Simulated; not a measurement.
# Al2Cu (P1): convergence with xc grid

Aim: find how far xc grid must go before the results for Al2Cu settle, at LDA. This setting moves, with any that are tied to it; all else stays.

All numbers are computed with an electronic-structure code; they aren't measurements. Logs are shortened: lines on timing, memory, paths and dates and some standing lists are left out, and cuts for length are marked.

## Step 1: The cell of the first run

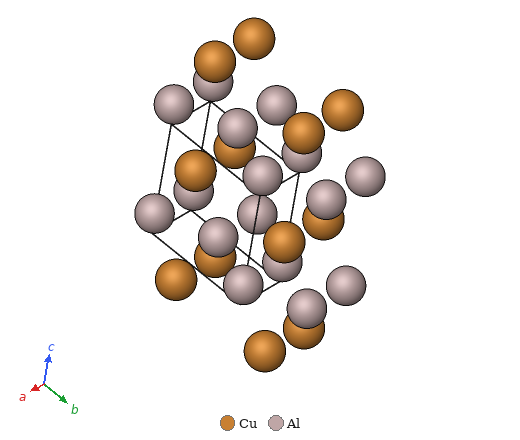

The structure, seen slightly off an axis (copper orange, aluminium light grey).

The cell comes from a database or a generator and needn't be the stable form of this composition.

The cell isn't the ideal one: atoms moved at random, drawn with an rms of 0.05 Å.

## Step 2: With xc grid 1

input.yaml

```yaml
crystal:
  lattice:
    - [-2.0303375, 2.0303375, 2.851094]
    - [2.0303375, -2.0303375, 2.851094]
    - [2.0303375, 2.0303375, -2.851094]
  atoms:
    - { symbol: Cu, position: [0.504187, 0.494732, 0.002262] }
    - { symbol: Al, position: [0.24558, 0.745124, 0.501133] }
    - { symbol: Al, position: [0.747976, 0.249726, 0.500934] }
hamiltonian:
  xc: lda
  pseudopotentials: { kind: paw }
kpoints:
  mp_grid: { grid: [6, 6, 7] }
scf:
  occupations: { method: fermi_dirac, width: 0.1 }
output:
  forces: true
  stress: true
  eigenvalues: true
basis:
  xc_grid: 1
```

Potentials or basis: built-in PAW.

Command:

```bash
> dft run input.yaml --threads 2 --pin off --max-ram 5632MiB --backend cpu --events-out ev --progress --plain --runs-dir out
```

Run time: 4 s. Hardware: 2 threads of Arm Neoverse V2, shared host; peak memory 0.38 GiB.

Results:

```
Free energy            : -7582.1122 eV
Pressure               : -3.2 GPa
Largest force          : 0.219 eV/Å
Band gap on the k mesh : none (metal or under the smearing width)
```

## Step 3: With xc grid 2

input.yaml, as its differences from that of step 2:

```diff
@@ -21,2 +21,2 @@
 basis:
-  xc_grid: 1
+  xc_grid: 2
```

Potentials or basis: built-in PAW.

Command:

```bash
> dft run input.yaml --threads 2 --pin off --max-ram 5632MiB --backend cpu --events-out ev --progress --plain --runs-dir out
```

Wall time 4.1 s (2 threads of Arm Neoverse V2, shared host); peak memory 0.38 GiB.

Results:

```yaml
Free_energy: -7582.1122 eV
Pressure: -3.2 GPa
Largest_force: 0.219 eV/Å
Band_gap_on_the_k_mesh: none (metal or under the smearing width)
```

## Step 4: With xc grid 3

input.yaml, as its differences from that of step 3:

```diff
@@ -21,2 +21,2 @@
 basis:
-  xc_grid: 2
+  xc_grid: 3
```

Command:

```bash
> dft run input.yaml --threads 2 --pin off --max-ram 5632MiB --backend cpu --events-out ev --progress --plain --runs-dir out
```

Run time: 4.2 s. Hardware: 2 threads of Arm Neoverse V2, shared host; peak memory 0.39 GiB.

It converged, with:

| Item | Value |
| --- | --- |
| Free energy | -7582.1122 eV |
| Pressure | -3.2 GPa |
| Largest force | 0.219 eV/Å |
| Band gap on the k mesh | none (metal or under the smearing width) |

## Step 5: With xc grid 4

input.yaml, as its differences from that of step 4:

```diff
@@ -21,2 +21,2 @@
 basis:
-  xc_grid: 3
+  xc_grid: 4
```

Command:

```bash
> dft run input.yaml --threads 2 --pin off --max-ram 5632MiB --backend cpu --events-out ev --progress --plain --runs-dir out
```

Wall time 4.2 s (2 threads of Arm Neoverse V2, shared host); peak memory 0.41 GiB.

It converged, with:

| Item | Value |
| --- | --- |
| Free energy | -7582.1122 eV |
| Pressure | -3.2 GPa |
| Largest force | 0.219 eV/Å |
| Band gap on the k mesh | none (metal or under the smearing width) |

## Step 6: With xc grid 5

input.yaml, as its differences from that of step 5:

```diff
@@ -21,2 +21,2 @@
 basis:
-  xc_grid: 4
+  xc_grid: 5
```

Potentials or basis: built-in PAW.

Command:

```bash
> dft run input.yaml --threads 2 --pin off --max-ram 5632MiB --backend cpu --events-out ev --progress --plain --runs-dir out
```

The log of the run:

```text
Warning: RAYON_NUM_THREADS=2 ignored (pool sized by the plan → 2); use --threads N
Engine: dft, aarch64-unknown-linux-gnu
Pseudopotentials: kind: paw
Pseudopotential: Cu, paw, valence charge 19, recommended cutoff 420 eV (normal), Cu.paw
Pseudopotential: Al, paw, valence charge 3, recommended cutoff 420 eV (normal), Al.paw
Functional definition: SPW92
  exchange = slater_x
  correlation = pw_c
Crystal: 3 atoms, lattice volume = 47.012 Å³
Basis set: ecut = 420 eV, 925 PW (Γ), exchange–correlation on 150×150×150 points (125 copies of the dense FFT grid, shifted against one another)
Bands: 17, of which v1, the nominal top of the filled ones, is band 13 counted from 1 (12 counted from 0)
Symmetry: 1 space group operations
Space group: P1 (ITA 1), of the structure as read, at distance tolerance 3.6e-5 Å
k-points: 128 of 252 (time reversal used)
Non-local potential: Cu, projectors of the file, l = 0: 3, l = 1: 2, l = 2: 3, l = 3: 1
Non-local potential: Al, projectors of the file, l = 0: 2, l = 1: 2, l = 2: 1
PAW form: soft (Blöchl's): semilocal exchange-correlation on the pseudo side does not see the compensation charge
PAW frozen core: Cu, regenerated for the run's functional, and the local potential with it (the file was generated under x = pbe(κ = 0.804, μ = 0.2195149727645171), c = pbe(β = 0.06672455060314922))
PAW frozen core: Al, regenerated for the run's functional, and the local potential with it (the file was generated under x = pbe(κ = 0.804, μ = 0.2195149727645171), c = pbe(β = 0.06672455060314922))
PAW one-centre angular grid: Cu, 590 points (default); XC on 64 Gauss nodes
PAW one-centre angular grid: Al, 110 points (default); XC on 64 Gauss nodes
Initial density: superposition of atomic densities (neutral atoms: chi_scale 0, normalization atom), corrected by the library's trained network
Initial wavefunctions: pseudopotential atomic-orbital guess
Functional: x = slater, c = lda
SCF iter   1: F=—  HF=-7582.116310 eV  |F-HF|=—  |Δ(HF+E_count)|=         —  Δρ=8.02e-3  dr2=1.26e-2  ethr=1.77e-3  ⟨swp⟩=5.2  Hψ=11066  notcnv=0
preconditioner: auto → Kerker (q_TF=auto, 2.456 Å⁻¹)  [metal: Δε(μ)=0.096 eV  Ē_g=8.463 eV  σ=0.100 eV  W_gap=0.23  n_scr=14 (ndim 8)  ℏωp=22.3 eV  f_vac=0.001  D(μ)=0.81/eV (n_scr^D=0)]
SCF iter   2: F=—  HF=-7582.112882 eV  |F-HF|=—  |Δ(HF+E_count)|=   3.43e-3  Δρ=2.49e-3  dr2=3.34e-3  ethr=5.04e-5  ⟨swp⟩=2.1  Hψ=4432  notcnv=0
SCF iter   3: F=—  HF=-7582.112453 eV  |F-HF|=—  |Δ(HF+E_count)|=   4.29e-4  Δρ=1.62e-3  dr2=1.07e-3  ethr=1.34e-5  ⟨swp⟩=1.0  Hψ=2175  notcnv=0
SCF iter   4: F=—  HF=-7582.112202 eV  |F-HF|=—  |Δ(HF+E_count)|=   2.51e-4  Δρ=1.98e-4  dr2=2.44e-5  ethr=4.29e-6  ⟨swp⟩=1.7  Hψ=2940  notcnv=0
SCF iter   5: F=—  HF=-7582.112194 eV  |F-HF|=—  |Δ(HF+E_count)|=   8.05e-6  Δρ=5.41e-5  dr2=1.57e-6  ethr=9.75e-8  ⟨swp⟩=2.4  Hψ=3271  notcnv=0
SCF iter   6: F=—  HF=-7582.112194 eV  |F-HF|=—  |Δ(HF+E_count)|=   4.42e-7  Δρ=8.53e-6  dr2=5.07e-8  ethr=4.00e-10  ⟨swp⟩=2.9  Hψ=8043  notcnv=0
SCF iter   7: F=-7582.112194 eV  HF=-7582.112194 eV  |F-HF|=8.22e-9  |Δ(HF+E_count)|=  1.87e-10  Δρ=7.53e-6  dr2=3.26e-8  ethr=2.03e-10  ⟨swp⟩=3.7  Hψ=6032  notcnv=0
SCF 1 converged in 7 iterations: F = -7582.112194 eV  dr2 = 3.26e-8
SCF converged after 7 iterations
Free energy (F): -7582.112194 eV
Harris-Foulkes:  -7582.112194 eV  (|F-HF|=8.22e-9)
Internal energy: -7582.085394 eV  (E = F + TS)
E sigma→0 (E₀):  -7582.098794 eV
Entropy (-TS):   -0.026799 eV (-8.933 meV/atom)
Fermi energy:    9.226090 eV
--- Per-component energies (eV) ---
  E_band       = -493.725882
  E_kinetic    = 347.325737
  E_local      = -5889.529861  (includes V_loc(G=0)·N_el)
  E_nonlocal   = 407.607415
  E_hartree    = 2632.447835
  E_xc         = -169.400142
  E_vxc        = -176.315381  (∫ρ·V_xc dr)
  E_paw        = -2473.017422  (= ΣΔE_a)
  E_vpaw       = -447.696937  (= ΣTr[D̂ρ^β])
  E_aug_tail   = 0.000193  (compensation charges beyond the density's cutoff)
  E_ewald      = -2438.080242
  E_core_change = 0.561093  (= ΣΔE_core)
  E_smearing   = -0.026799  (= −TS)
  E_closure    = -0.000000  (closes the sum)
  Σ components = -7582.112194   (vs F -7582.112194, Δ=0.00e0)
--- Forces (eV/Å), atoms counted from 1 ---
  atom   1  Cu     0.12303921    -0.16741236    -0.06927723
  atom   2  Al    -0.03909229     0.05945804     0.11705624
  atom   3  Al    -0.08394409     0.10795026    -0.04778080
  max |Σ_I F_I| component: 4.05e-6 eV/Å
--- Stress (GPa, compression-positive) ---
       -3.523715       0.068570      -0.217388
        0.068570      -2.920355      -0.198329
       -0.217388      -0.198329      -3.106945
  P = ⅓ Tr σ = -3.1837 GPa (-31.837 kbar)
--- Band table (eV; the first three rows and the last of 128) ---
  k-point 0: bands = ["-103.8921", "-61.6890", "-61.6846", "-61.6800", "-1.0976", "4.5401", "4.5433", "4.5547", "5.1215", "5.1309", "12.0029", "12.0679", "12.0893", "12.1558", "12.1967", "12.2348", "13.3747"]
  k-point 1: bands = ["-103.8921", "-61.6890", "-61.6846", "-61.6800", "-0.7323", "4.4402", "4.6004", "4.6068", "5.0585", "5.1582", "9.9139", "9.9730", "10.7231", "11.0258", "13.1834", "14.7327", "14.8248"]
  k-point 2: bands = ["-103.8921", "-61.6890", "-61.6846", "-61.6800", "0.3489", "4.1973", "4.7743", "4.7841", "4.8561", "5.2260", "7.8927", "8.3037", "8.3510", "10.0648", "11.4772", "17.0356", "17.2497"]
  k-point 127: bands = ["-103.8921", "-61.6890", "-61.6847", "-61.6800", "3.1215", "3.3753", "3.9137", "5.0517", "5.0905", "5.2197", "5.3503", "6.8396", "7.0503", "10.0162", "11.1442", "17.2915", "19.2035"]
```

It took 4.4 s on 2 threads of Arm Neoverse V2, shared host; peak memory 0.44 GiB.

What came out:

| Property | Result |
| --- | --- |
| Free energy | -7582.1122 eV |
| Pressure | -3.2 GPa |
| Largest force | 0.219 eV/Å |
| Band gap on the k mesh | none (metal or under the smearing width) |

## Step 7: Summary

```tsv
xc grid	energy less the tightest run, at zero smearing (meV/atom)	SCF cycles	CPU time (s)	peak memory (GiB)
1	0.00	7	7.9	0.38
2	0.00	7	8	0.38
3	0.00	7	8.2	0.39
4	0.00	7	8.2	0.41
5	0.00	7	8.6	0.44
```

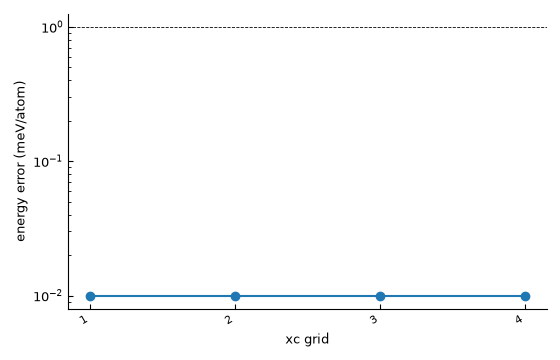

Size of the energy error against the tightest run, which is left out; errors under 0.01 meV/atom are drawn at 0.01, and the dashed line marks 1 meV/atom.

Against the tightest run, the energy stays within 1 meV/atom from 1 on. The tightest run that finished is the yardstick and may itself not be fully converged.

Caveats: the PAW data sets come from PBE, with cores solved anew for the run's functional, which leaves a small shift of forces and pressure.
